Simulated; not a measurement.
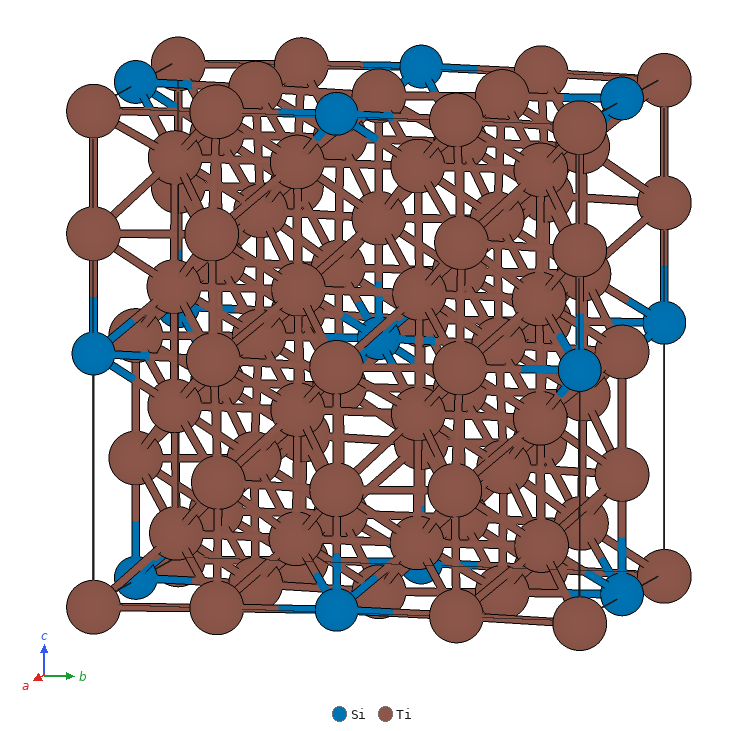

Crystal structure, ball-and-stick style, seen slightly off an axis. Lines trace the edges of the conventional unit cell. Cell: a = 8.224 Å, b = 11.631 Å, c = 11.631 Å, α = 90.00°, β = 90.00°, γ = 90.00°.

What can be read from this drawing?

The solid is Ti14Si. The symmetry is that of Fmm2 (No. 42), on a face-centred orthorhombic lattice. With Z = 4, the cell contains 56 Ti, 4 Si. Within bonding distance, the neighbour counts come to Ti 11 to 12 (mean 11.2) and Si 11.

The initial geometry was a structure as deposited in the Crystallography Open Database, repeated into a supercell with a point defect put in. The atoms were relaxed in a fixed cell with the program, DFT PBE, scalar-relativistic, plane waves, PAW.

A run of the PBE relaxation behind this (15 atoms in its input) needed 47 s (wall time) on 4 threads of Intel Xeon Platinum 8375C (Ice Lake), with a peak memory of 1.1 GiB. The host was shared, so the time is rough. The program was a development build.
